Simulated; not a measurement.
**TaO₂: a changed input and its effect**

System: TaO₂ (P4₂/mnm, 6 atoms in the cell).
Method of run A: DFT r2SCAN, scalar-relativistic, plane waves, PAW, no spin polarisation.

The structure derives from a Materials Project entry. Text and figures count atoms from 1; the logs count them from 0 in places.

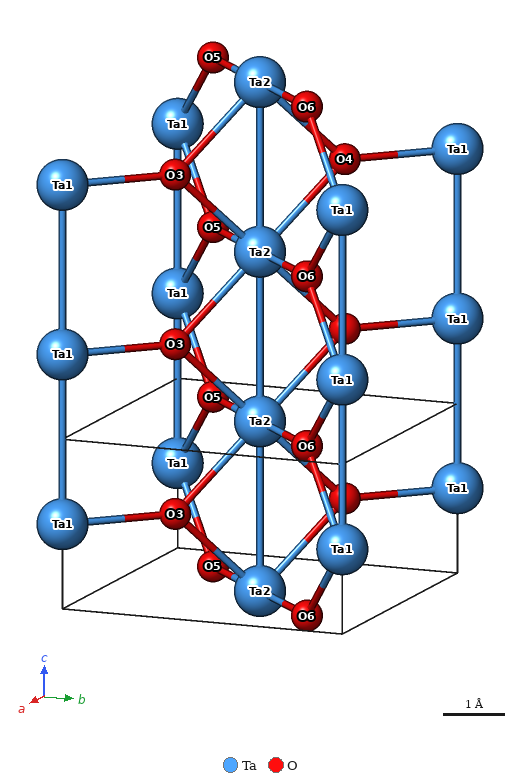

Fig. 1: The structure (ball-and-stick view of the cell of the calculation, repeated 1 × 1 × 3, seen slightly off an axis; atoms are numbered from 1 in the order of the input). Near neighbours in the crystal (not all of them lie inside the picture): Ta has 6 O at 2.02 to 2.09 Å and 2 Ta at 2.88 Å; O has 3 Ta at 2.02 to 2.09 Å.

### Input, run A
```yaml
crystal:
  lattice:
    - [5.007146, 0.0, 0.0]
    - [0.0, 5.007146, 0.0]
    - [0.0, 0.0, 2.876101]
  atoms:
    - { symbol: Ta, position: [0.0, 0.0, 0.5] }
    - { symbol: Ta, position: [0.5, 0.5, 0.0] }
    - { symbol: O, position: [0.714724, 0.285276, 0.5] }
    - { symbol: O, position: [0.285276, 0.714724, 0.5] }
    - { symbol: O, position: [0.214724, 0.214724, 0.0] }
    - { symbol: O, position: [0.785276, 0.785276, 0.0] }
basis:
  ecutwfc: 500
kpoints:
  mp_grid: { grid: [8, 8, 12] }
hamiltonian:
  xc: r2scan
scf:
  occupations: { method: gaussian, width: 0.1 }
output:
  forces: true
  stress: true
  eigenvalues: true
  populations: true
```

Command:
```bash
dft run input.yaml --threads 1 --pin off --max-ram 2560MiB --backend cpu --events-out ev --progress --plain --runs-dir out
```

Hardware: 1 thread of Intel Xeon (Sapphire Rapids), 32 GiB of memory available, shared host.

### Output, shortened to warnings, some set-up lines, iterations and results (run A)
```
Basis set: ecut = 500 eV, 1815 PW (Γ), exchange–correlation on 160×160×96 points (64 copies of the dense FFT grid, shifted against one another)
Symmetry: 16 space group operations
k-points: 105 of 768
Initial density: superposition of atomic densities (neutral atoms: chi_scale 0, normalization atom), corrected by the library's trained network
[...]
SCF iter   1: F=—  HF=-22169.292210 eV  |F-HF|=—  |Δ(HF+E_count)|=         —  Δρ=1.31e-2  dr2=1.21e-1  dr2_τ=3.47e-1  ethr=1.77e-3  ⟨swp⟩=5.6  Hψ=13946  notcnv=0  defer=6
SCF iter   2: F=—  HF=-22169.399968 eV  |F-HF|=—  |Δ(HF+E_count)|=   1.08e-1  Δρ=9.98e-3  dr2=4.51e-2  dr2_τ=1.13e-2  ethr=2.43e-4  ⟨swp⟩=2.0  Hψ=6399  notcnv=0  defer=111
SCF iter   3: F=—  HF=-22169.390736 eV  |F-HF|=—  |Δ(HF+E_count)|=   9.23e-3  Δρ=2.98e-3  dr2=6.15e-3  dr2_τ=5.03e-4  ethr=9.02e-5  ⟨swp⟩=2.0  Hψ=5409  notcnv=0  defer=111
SCF iter   4: F=—  HF=-22169.389474 eV  |F-HF|=—  |Δ(HF+E_count)|=   1.26e-3  Δρ=5.25e-4  dr2=1.87e-4  dr2_τ=8.39e-6  ethr=1.23e-5  ⟨swp⟩=2.0  Hψ=4525  notcnv=0  defer=111
SCF iter   5: F=—  HF=-22169.389463 eV  |F-HF|=—  |Δ(HF+E_count)|=   1.12e-5  Δρ=5.95e-5  dr2=1.25e-6  dr2_τ=2.61e-7  ethr=3.73e-7  ⟨swp⟩=2.0  Hψ=4988  notcnv=0  defer=111
SCF iter   6: F=—  HF=-22169.389467 eV  |F-HF|=—  |Δ(HF+E_count)|=   3.80e-6  Δρ=1.22e-5  dr2=8.17e-8  dr2_τ=7.02e-9  ethr=2.00e-10  ⟨swp⟩=10.8  Hψ=16540  notcnv=0
SCF iter   7: F=-22169.389467 eV  HF=-22169.389467 eV  |F-HF|=1.86e-9  |Δ(HF+E_count)|=   1.17e-8  Δρ=2.31e-6  dr2=3.15e-9  dr2_τ=3.23e-10  ethr=1.63e-10  ⟨swp⟩=3.0  Hψ=12164 …
SCF 1 converged in 7 iterations: F = -22169.389467 eV  dr2 = 3.15e-9
SCF converged after 7 iterations
Free energy (F): -22169.389467 eV
Harris-Foulkes:  -22169.389467 eV  (|F-HF|=1.86e-9)
Internal energy: -22169.380916 eV  (E = F + TS)
E sigma→0 (E₀):  -22169.385192 eV
Entropy (-TS):   -0.008551 eV (-1.425 meV/atom)
Fermi energy:    13.308628 eV
--- Per-component energies (eV) ---
  E_band       = -400.625483
  E_kinetic    = 1435.845603
  E_local      = -2878.875978  (includes V_loc(G=0)·N_el)
  E_nonlocal   = 217.407999
  E_hartree    = 1014.224182
  E_xc         = -701.005210
  E_vxc        = -863.882582  (∫ρ·V_xc dr)
  E_paw        = -17485.948977  (= ΣΔE_a)
  E_vpaw       = -388.577391  (= ΣTr[D̂ρ^β])
  E_aug_tail   = 0.004328  (compensation charges beyond the density's cutoff)
  E_vtau       = 49.004762  (kinetic-family band-sum trace: ∫τ·v_τ [+ j·A + Jᵃ·Aᵃ] dr)
  E_ewald      = -3769.392539
  E_core_change = -1.640324  (= ΣΔE_core)
  E_smearing   = -0.008551  (= −TS)
  E_closure    = 0.000000  (closes the sum)
  Σ components = -22169.389467   (vs F -22169.389467, Δ=0.00e0)
--- Forces (eV/Å), atoms counted from 1 ---
  atom   1  Ta     0.00000000    -0.00000000     0.00000000
  atom   2  Ta     0.00000000     0.00000000     0.00000000
  atom   3  O      0.02841371    -0.02841371     0.00000000
  atom   4  O     -0.02841371     0.02841371     0.00000000
  atom   5  O      0.02841371     0.02841371     0.00000000
  atom   6  O     -0.02841371    -0.02841371     0.00000000
  max |Σ_I F_I| component: 3.47e-18 eV/Å
--- Stress (GPa, compression-positive) ---
       -6.799645       0.000000       0.000000
        0.000000      -6.799645       0.000000
        0.000000       0.000000      -6.854552
  P = ⅓ Tr σ = -6.8179 GPa (-68.179 kbar)
--- Löwdin populations: 6 sites ---
  site symbol       q [e]
     0     Ta     11.4778
     1     Ta     11.4778
     2      O      6.7085
     3      O      6.7085
     4      O      6.7085
     5      O      6.7085
  spilling = 0.004204 (of n_electrons = 50.000000)
```

Run B used a changed input.

### The two runs side by side

```csv
quantity,run A,run B
outcome,converged,converged
free energy per atom (eV),−3694.8982,−3694.8946
"energy per atom, smearing taken to zero (eV)",−3694.8975,−3694.8935
gap on the mesh (eV),0.00,0.00
pressure (GPa),−6.82,−6.26
largest force (eV/Å),0.040,0.320
SCF iterations,7,7
irreducible k-points,105,24
plane waves at Γ,1815,1815
wall time (shared host),24 s,5.9 s
```

Which change of the input explains these differences?

The change (lines with − go, lines with + come):
```diff
-  mp_grid: { grid: [8, 8, 12] }
+  mp_grid: { grid: [4, 4, 6] }
-  populations: true
```

The free energy of run B is 3.6 meV per atom higher, which measures how much it depends on this numerical setting. The pressure goes from −6.82 to −6.26 GPa. The largest force goes from 0.040 to 0.320 eV/Å. The number of SCF iterations is the same. The irreducible k-points go from 105 to 24. On the same kind of shared host run B took about 0.25 times as long.

### Output, shortened to warnings, some set-up lines, iterations and results (run B)
```
Basis set: ecut = 500 eV, 1815 PW (Γ), exchange–correlation on 160×160×96 points (64 copies of the dense FFT grid, shifted against one another)
Symmetry: 16 space group operations
k-points: 24 of 96
Initial density: superposition of atomic densities (neutral atoms: chi_scale 0, normalization atom), corrected by the library's trained network
[...]
SCF iter   1: F=—  HF=-22169.265703 eV  |F-HF|=—  |Δ(HF+E_count)|=         —  Δρ=1.58e-2  dr2=1.42e-1  dr2_τ=3.57e-1  ethr=1.77e-3  ⟨swp⟩=5.6  Hψ=3188  notcnv=0  defer=2
SCF iter   2: F=—  HF=-22169.368428 eV  |F-HF|=—  |Δ(HF+E_count)|=   1.03e-1  Δρ=6.26e-3  dr2=1.29e-2  dr2_τ=5.66e-3  ethr=2.85e-4  ⟨swp⟩=2.0  Hψ=1458  notcnv=0  defer=28
SCF iter   3: F=—  HF=-22169.368386 eV  |F-HF|=—  |Δ(HF+E_count)|=   4.22e-5  Δρ=2.54e-3  dr2=4.11e-3  dr2_τ=2.64e-4  ethr=2.58e-5  ⟨swp⟩=2.0  Hψ=1123  notcnv=0  defer=28
SCF iter   4: F=—  HF=-22169.367665 eV  |F-HF|=—  |Δ(HF+E_count)|=   7.20e-4  Δρ=8.09e-4  dr2=3.96e-4  dr2_τ=2.76e-5  ethr=8.22e-6  ⟨swp⟩=2.1  Hψ=1015  notcnv=0  defer=28
SCF iter   5: F=—  HF=-22169.367622 eV  |F-HF|=—  |Δ(HF+E_count)|=   4.38e-5  Δρ=1.52e-4  dr2=1.15e-5  dr2_τ=1.22e-6  ethr=7.92e-7  ⟨swp⟩=2.6  Hψ=1305  notcnv=0  defer=28
SCF iter   6: F=—  HF=-22169.367625 eV  |F-HF|=—  |Δ(HF+E_count)|=   2.92e-6  Δρ=3.00e-5  dr2=5.32e-7  dr2_τ=1.82e-8  ethr=2.30e-8  ⟨swp⟩=2.3  Hψ=1196  notcnv=0  defer=28
SCF iter   7: F=-22169.367625 eV  HF=-22169.367625 eV  |F-HF|=1.55e-8  |Δ(HF+E_count)|=   1.78e-7  Δρ=5.79e-6  dr2=1.06e-8  dr2_τ=1.25e-9  ethr=2.00e-10  ⟨swp⟩=10.5  Hψ=3659  …
SCF 1 converged in 7 iterations: F = -22169.367625 eV  dr2 = 1.06e-8
SCF converged after 7 iterations
Free energy (F): -22169.367625 eV
Harris-Foulkes:  -22169.367625 eV  (|F-HF|=1.55e-8)
Internal energy: -22169.354664 eV  (E = F + TS)
E sigma→0 (E₀):  -22169.361144 eV
Entropy (-TS):   -0.012961 eV (-2.160 meV/atom)
Fermi energy:    13.233402 eV
--- Per-component energies (eV) ---
  E_band       = -399.860660
  E_kinetic    = 1436.157674
  E_local      = -2879.775051  (includes V_loc(G=0)·N_el)
  E_nonlocal   = 217.434514
  E_hartree    = 1015.021636
  E_xc         = -701.187108
  E_vxc        = -864.153938  (∫ρ·V_xc dr)
  E_paw        = -17485.977793  (= ΣΔE_a)
  E_vpaw       = -388.595902  (= ΣTr[D̂ρ^β])
  E_aug_tail   = 0.004327  (compensation charges beyond the density's cutoff)
  E_vtau       = 49.026125  (kinetic-family band-sum trace: ∫τ·v_τ [+ j·A + Jᵃ·Aᵃ] dr)
  E_ewald      = -3769.392539
  E_core_change = -1.640324  (= ΣΔE_core)
  E_smearing   = -0.012961  (= −TS)
  E_closure    = -0.000000  (closes the sum)
  Σ components = -22169.367625   (vs F -22169.367625, Δ=0.00e0)
--- Forces (eV/Å), atoms counted from 1 ---
  atom   1  Ta     0.00000000    -0.00000000     0.00000000
  atom   2  Ta    -0.00000000     0.00000000     0.00000000
  atom   3  O      0.22600699    -0.22600699     0.00000000
  atom   4  O     -0.22600699     0.22600699     0.00000000
  atom   5  O      0.22600699     0.22600699     0.00000000
  atom   6  O     -0.22600699    -0.22600699     0.00000000
  max |Σ_I F_I| component: 1.11e-16 eV/Å
--- Stress (GPa, compression-positive) ---
       -6.199911       0.000000       0.000000
        0.000000      -6.199911       0.000000
        0.000000       0.000000      -6.376641
  P = ⅓ Tr σ = -6.2588 GPa (-62.588 kbar)
```

For both runs: Spin–orbit coupling is left out, which matters for Ta. For run A: The cell is under a tension of 6.8 GPa at this level, so it is not at its volume of zero pressure. For run B: The cell is under a tension of 6.3 GPa at this level, so it is not at its volume of zero pressure.
